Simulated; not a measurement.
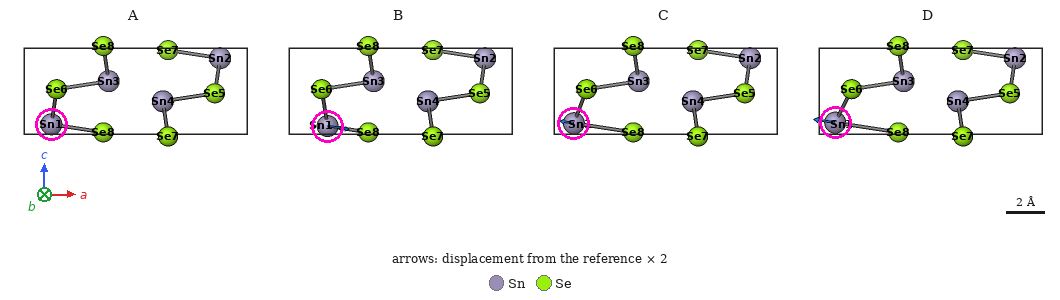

A crystal of SnSe (Pnma): Sn1 (one in each cell of 8 atoms) is moved towards the nearest copy of atom 8 (Se) at 2.785 Å, all else fixed. The picture is a ball-and-stick view of the cell of the calculation, seen along the b axis. The ringed atoms are those of the scanned coordinate. Blue arrows: displacements from the reference.

Computed with DFT PBE, scalar-relativistic, plane waves, PAW. Settings: plane-wave cutoff 420 eV; k-point mesh 4 × 6 × 6; occupations gaussian; smearing width 0.05 eV; no spin polarisation. Energies (free energies at the smearing named) are counted from the relaxed crystal.

**Rank the frames from lowest to highest energy.**

Lowest first: A (the displacement 0.00 Å, 0 meV/cell), C (the displacement −0.40 Å, 212 meV/cell), D (the displacement −0.60 Å, 419 meV/cell), B (the displacement 0.60 Å, 1755 meV/cell). Over the whole scan: the lowest computed point lies at the displacement 0.00 Å (0 meV/cell). The end points stand at 419 meV/cell (−0.60 Å) and 1755 meV/cell (0.60 Å). The well is lopsided: at ±0.60 Å the energy is 4.2 times higher on the positive side. At the highest point the shortest interatomic distance is 2.19 Å, against 2.79 Å in the reference. The distortion takes the space group from Pnma to Pm.

Limits of the set-up: without a dispersion correction the spacing of layers or molecules that only dispersion holds together is unreliable.

Time and hardware: 7 of the runs behind this (PBE single point; inputs of 8 atoms) needed 33 to 67 s of wall time each (median 49 s), on 2 threads of Arm Neoverse V1. Launch command: `dft run input.yaml --threads 2 --pin off --max-ram 5120MiB --backend cpu --events-out ev --progress --plain --runs-dir out`. The hosts were shared, and the program was a development build.
